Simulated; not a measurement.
A series of calculations on CsCl and related structures

Part 1: Relaxation

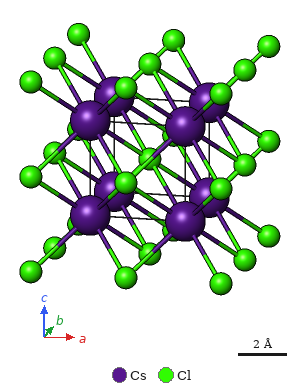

Crystalline CsCl (set up in Pm-3m), before the relaxation. A ball-and-stick model of the cell of the calculation, seen slightly off an axis.

Method: DFT PBE, scalar-relativistic, plane waves, PAW.

Input
```yaml
crystal:
  lattice:
    - [4.123, 0.0, 0.0]
    - [0.0, 4.123, 0.0]
    - [0.0, 0.0, 4.123]
  atoms:
    - { symbol: Cs, position: [0.0, 0.0, 0.0] }
    - { symbol: Cl, position: [0.5, 0.5, 0.5] }
basis:
  ecutwfc: 420
kpoints:
  mp_grid: { grid: [6, 6, 6] }
hamiltonian:
  xc: pbe
scf:
  occupations: { method: gaussian, width: 0.02 }
output:
  forces: true
  stress: true
  eigenvalues: true
relax:
  adjacent_minimum: "off"
  f_tol: 0.005
  max_steps: 80
  cell: { stress_tol: 0.05 }
```

Command:
```bash
dft run input.yaml --threads 4 --pin off --max-ram 9216MiB --backend cpu --events-out ev --progress --plain --runs-dir out
```

Where does the relaxation end?

Answer. The atoms keep their places relative to the cell (all moves are under 0.005 Å). The drawn cell changes as follows: a = b = c 4.123 → 4.206 Å (+2.0 %); the volume changes by +6.1 %. Near-neighbour distances that change, for instance: Cs1–Cl2 3.571 → 3.642 Å. The space group stays Pm-3m (No. 221). After 3 accepted moves (4 points after the start) the energy has fallen by 12.7 meV per cell of the calculation. All forces vanish by symmetry, so only the cell relaxes. The pressure goes from 1.00 to 0.00 GPa. The SCF was repeated once at an unchanged geometry on a basis and grid sized afresh for the cell, which shifted the energy by less than 0.05 meV per cell of the calculation at most. The run took 0.96 s on 4 threads of AMD EPYC 9R45 96-Core Processor (Zen 5) (shared host), peak memory 0.4 GiB.

After the run, drawn alike:

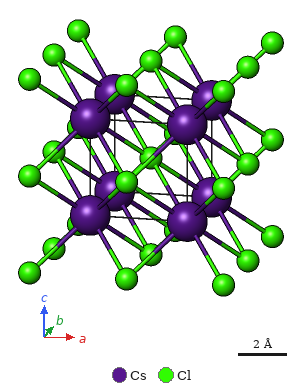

Part 2: Relaxation

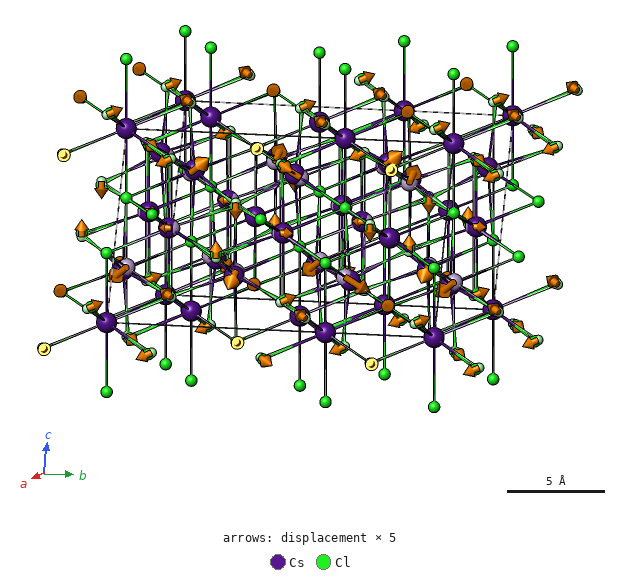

This is a relaxation of a defect cell of composition Cs$_{11}$Cl$_{12}$. The starting structure is drawn faded, the final one solid; orange arrows show the displacements, magnified 5 times.

A ball-and-stick model of the conventional cell (2 times the calculation's cell), seen slightly off an axis. Lengths and directions refer to the drawn axes.

Case: Cs vacancy, atoms relaxed.

Computed with DFT PBE, scalar-relativistic, plane waves, PAW.

Input
```yaml
crystal:
  lattice:
    - [-4.2056484403, 8.4112968807, 4.2056484403]
    - [4.2056484403, 4.2056484403, 8.4112968807]
    - [4.2056484403, 8.4112968807, -4.2056484403]
  atoms:
    - { symbol: Cs, position: [0.5833333333, 0.3333333333, 0.25] }
    - { symbol: Cs, position: [0.6666666667, 0.6666666667, 0.0] }
    - { symbol: Cs, position: [0.8333333333, 0.3333333333, 0.5] }
    - { symbol: Cs, position: [0.9166666667, 0.6666666667, 0.25] }
    - { symbol: Cs, position: [0.0, 0.0, 0.0] }
    - { symbol: Cs, position: [0.0833333333, 0.3333333333, 0.75] }
    - { symbol: Cs, position: [0.1666666667, 0.6666666667, 0.5] }
    - { symbol: Cs, position: [0.25, 0.0, 0.25] }
    - { symbol: Cs, position: [0.4166666667, 0.6666666667, 0.75] }
    - { symbol: Cs, position: [0.5, 0.0, 0.5] }
    - { symbol: Cs, position: [0.75, 0.0, 0.75] }
    - { symbol: Cl, position: [0.9583333333, 0.3333333333, 0.125] }
    - { symbol: Cl, position: [0.2083333333, 0.3333333333, 0.375] }
    - { symbol: Cl, position: [0.2916666667, 0.6666666667, 0.125] }
    - { symbol: Cl, position: [0.4583333333, 0.3333333333, 0.625] }
    - { symbol: Cl, position: [0.5416666667, 0.6666666667, 0.375] }
    - { symbol: Cl, position: [0.625, 1.0, 0.125] }
    - { symbol: Cl, position: [0.7083333333, 0.3333333333, 0.875] }
    - { symbol: Cl, position: [0.7916666667, 0.6666666667, 0.625] }
    - { symbol: Cl, position: [0.875, 1.0, 0.375] }
    - { symbol: Cl, position: [0.0416666667, 0.6666666667, 0.875] }
    - { symbol: Cl, position: [0.125, 0.0, 0.625] }
    - { symbol: Cl, position: [0.375, 0.0, 0.875] }
basis:
  ecutwfc: 420
kpoints:
  mp_grid: { grid: [2, 2, 2] }
hamiltonian:
  xc: pbe
scf:
  occupations: { method: gaussian, width: 0.05 }
output:
  forces: true
  stress: true
  eigenvalues: true
  write_density: true
  write_potential: true
  elf: true
  volumetric_format: npy
relax:
  adjacent_minimum: "off"
  f_tol: 0.02
  max_steps: 50
```

Command:
```bash
dft run input.yaml --threads 4 --pin off --max-ram 9216MiB --backend cpu --events-out ev --progress --plain --runs-dir out
```

Question: What happened in the run?

Answer: The largest moves, 0.34 Å, are those of Cs4, Cs8, Cs9 and Cs11. Cs4 goes along [−3 2 −3]. Largest moves by element: Cs 0.34 Å, Cl 0.19 Å. The lattice vectors keep their values. Among the contacts that change: Cs11–Cl19 3.642 → 3.864 Å, Cs11–Cl20 3.642 → 3.830 Å, Cs1–Cl16 3.642 → 3.823 Å, Cs11–Cl23 3.642 → 3.524 Å. Over 3 geometry steps the energy falls by 0.396 eV per cell of the calculation. Largest force component: 0.27 eV/Å at the start, 0.0043 eV/Å at the end.

Limits of the set-up: the cell has an odd number of electrons but was run without spin polarisation.

Part 3: Path

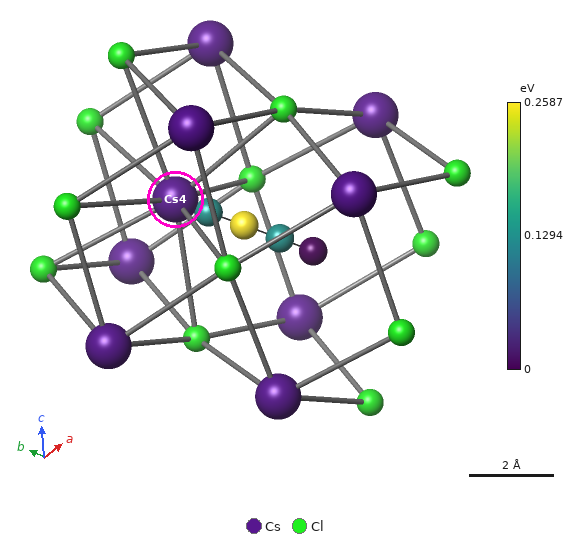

A search for the minimum-energy path of a defect cell of composition Cs11Cl12 with a Cs vacancy (23 atoms in the cell) by the nudged elastic band. Images are numbered from 0 (start) to 4 (end). The start is drawn whole; smaller spheres mark the moving atoms (Cs) in the later images, joined by lines and coloured by the energy of the image relative to the start. The picture is a ball-and-stick view of the atoms within 6.0 Å of the middle of the path, seen slightly off an axis. The moving atom is ringed, with any periodic copies. Bonds to atoms that aren't drawn are left out.

Theory: DFT PBE, scalar-relativistic, plane waves, PAW. Settings: plane-wave cutoff 420 eV; k-point mesh 2 × 2 × 2; Gaussian smearing 0.05 eV; 3 movable images; climbing image from the first iteration; force threshold 0.05 eV/Å; iteration limit 60.

What moves, how far, and at what cost in energy?

Answer. It is a vacancy jump: a nearby atom moves into the empty site and leaves its own site empty. A Cs atom travels furthest, 3.52 Å from end to end, roughly along [3 −2 −2], on a straight line. At the highest image its nearest neighbour (Cl) is 3.27 Å away, against 3.52 Å at the start, and the surrounding atoms stand up to 0.16 Å off the mean of their end positions. The barrier is about 0.259 eV in both directions, with image 2 at the top; the ends have the same energy. The band is converged.

Limits of the set-up: the cell has an odd number of electrons but was run without spin polarisation.
